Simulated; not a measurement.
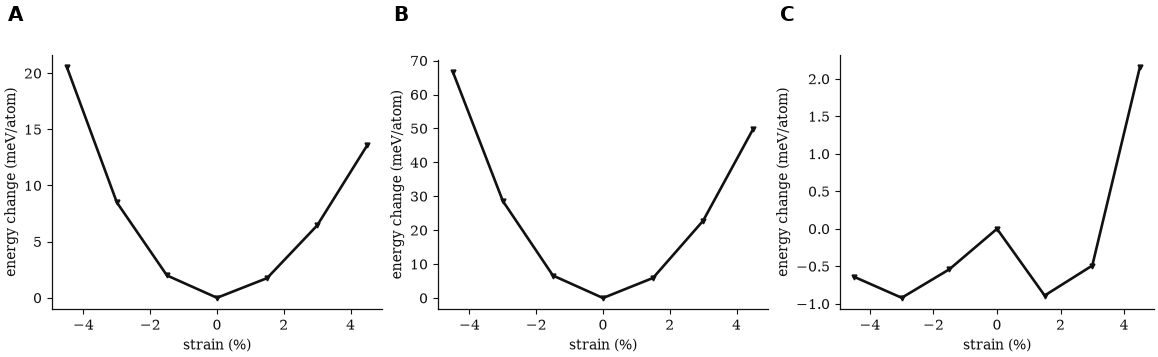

Each panel shows the energy change against strain for one of these solids: KF, Fm-3m (No. 225), 19.9 Å³/atom, strain kind biaxial ab; LiAg, Pm-3m (No. 221), 16.1 Å³/atom, strain kind biaxial ab; MgB₂, P6/mmm (No. 191), 9.6 Å³/atom, strain kind biaxial ab.

Calculation: energy, stress and cell of a relaxed crystal along a series of strains, atoms and what the cell freedom names relaxed within the symmetry; plane waves with PAW datasets, Γ-centred k mesh; energies extrapolated to zero smearing. Level: PBE, no spin polarisation.

**Match the panels to the solids.**

A is KF (energy change from 0.00 meV/atom to 20.56 meV/atom); B is MgB₂ (energy change from 0.00 meV/atom to 66.73 meV/atom); C is LiAg (energy change from −0.92 meV/atom to 2.16 meV/atom).

For LiAg, limits of the calculation: given cell is unstable to this strain.

Wall times with 2 to 4 atoms in the input: PBE single point (3 runs), 3.1 to 5.5 s each; PBE cell relaxation (18 runs), 19 to 72 s each. They ran on one thread (processor not recorded). The times give a sense of scale, and aren't a controlled comparison. The program was a development build.
